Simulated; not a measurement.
Input

```
crystal:
  lattice:
    - [3.3179375931, 0.0, 0.0]
    - [-1.6589687966, 2.8734182438, 0.0]
    - [0.0, 0.0, 16.65814242]
  atoms:
    - { symbol: W, position: [0.0, 0.0, 0.0] }
    - { symbol: Se, position: [0.3333333333, 0.6666666667, 0.09978652] }
    - { symbol: Se, position: [0.3333333333, 0.6666666667, 0.90021348] }
basis:
  ecutwfc: 500
kpoints:
  mp_grid: { grid: [12, 12, 2] }
hamiltonian:
  xc: r2scan
scf:
  occupations: { method: gaussian, width: 0.05 }
output:
  forces: true
  stress: true
  eigenvalues: true
  write_density: true
  write_potential: true
  elf: true
  volumetric_format: npy
```

Run with:

```sh
dft run input.yaml --threads 1 --pin off --max-ram 2560MiB --backend cpu --events-out ev --progress --plain --runs-dir out
```

Below, planes, directions and counts refer to the conventional cell (a = 3.32 Å, b = 3.32 Å, c = 16.66 Å, α = 90.00°, β = 90.00°, γ = 120.00°).

Space group P-6m2; a cell that goes back to a database of computed crystals (as listed there, or changed since), not necessarily the ambient phase.

The calculation used an electronic-structure code, DFT r2SCAN, scalar-relativistic, plane waves, PAW.

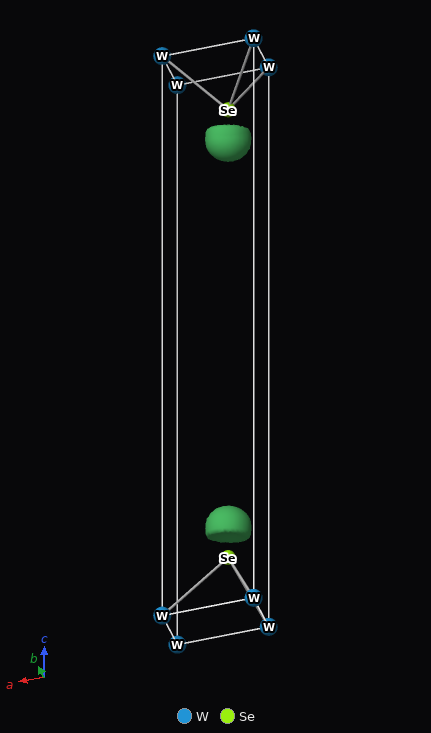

WSe2. Isosurface of the electron localisation function at 0.85 (green), seen at an oblique angle. Core shells and regions of very low density are left out. Sticks mark near contacts.

Core electrons are frozen (PAW), and the valence fields are smoothed inside the atomic spheres.

Q: Describe the localisation domains.

A: The surface consists of two lobes on Se, pointing away from the bonds (lone pairs), counted in one cell of 3 atoms. Regions shared between cells count once. Profiles from the grid: W–Se (2.54 Å): the ELF is about 0.55 at the midpoint.

Q: Metal or insulator at this level of theory?

A: It is gapped, with a Kohn–Sham gap of 1.6 eV on the k-point mesh, an upper bound to the gap of this method.

A run of the r2SCAN single point behind this (3 atoms in its input) needed 65 s on one thread of Intel Xeon at 2.5 GHz (Skylake/Cascade Lake), with a peak memory of 0.74 GiB. The host was shared, and the program was a development build.
